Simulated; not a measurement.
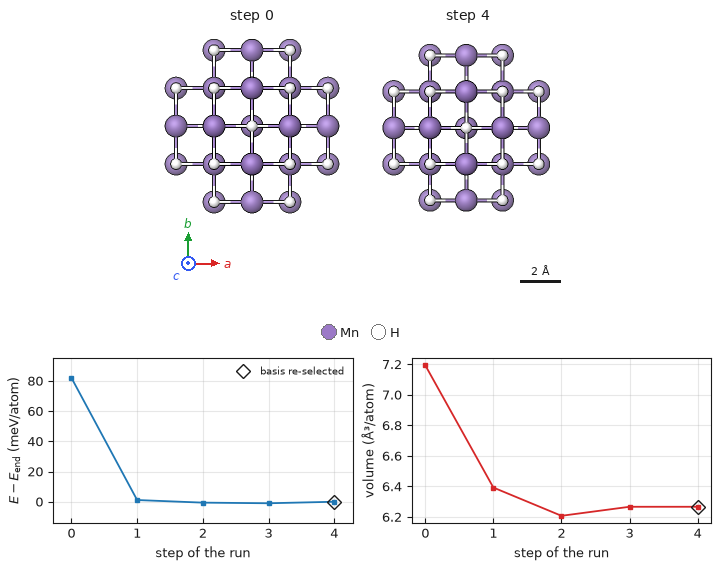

First and last geometry of a relaxation of solid MnH (a generated structure, set up in Fm-3m) (coarse preliminary run), with the history of the run. Style: ball-and-stick. Shown: the conventional cell (4 times the calculation's cell), along the c axis. Lengths and directions refer to the drawn axes.

Case: Fe → Mn on all its sites, cell and atoms relaxed.

The calculation used DFT PBE, scalar-relativistic, plane waves, PAW.

Input file:
```yaml
crystal:
  lattice:
    - [0.0, 1.9304033872, 1.9304033872]
    - [1.9304033872, 0.0, 1.9304033872]
    - [1.9304033872, 1.9304033872, 0.0]
  atoms:
    - { symbol: Mn, position: [0.0, 0.0, 0.0], spin: 0.72 }
    - { symbol: H, position: [0.5, 0.5, 0.5] }
basis:
  ecutwfc: 420
kpoints:
  mp_grid: { grid: [8, 8, 8] }
hamiltonian:
  xc: pbe
scf:
  occupations: { method: gaussian, width: 0.1 }
output:
  forces: true
  stress: true
  eigenvalues: true
  populations: true
magnetization:
  spin_polarized: true
relax:
  adjacent_minimum: "off"
  f_tol: 0.05
  max_steps: 60
  cell: { stress_tol: 0.5 }
```

### Read the history and describe the run.

It converged. After 3 accepted moves (4 points after the start) the energy has fallen by 82.1 meV per atom. All forces vanish by symmetry, so only the cell relaxes. The pressure goes from −23.60 to 0.01 GPa. At 1 point the geometry stayed and the basis and grid were re-selected for the new cell (energy shift of 1.0 meV per atom at most each time). No atom moves by more than 0.005 Å relative to the cell. The volume changes by −12.9 %, with a = b = c 3.861 → 3.687 Å (−4.5 %). Some distances before and after: Mn1–Mn1 2.730 → 2.607 Å, Mn1–H2 1.930 → 1.844 Å. The space group stays Fm-3m (No. 225). The program noted that the starting moments weren't kept. The run took about 6 core-seconds on a shared host.
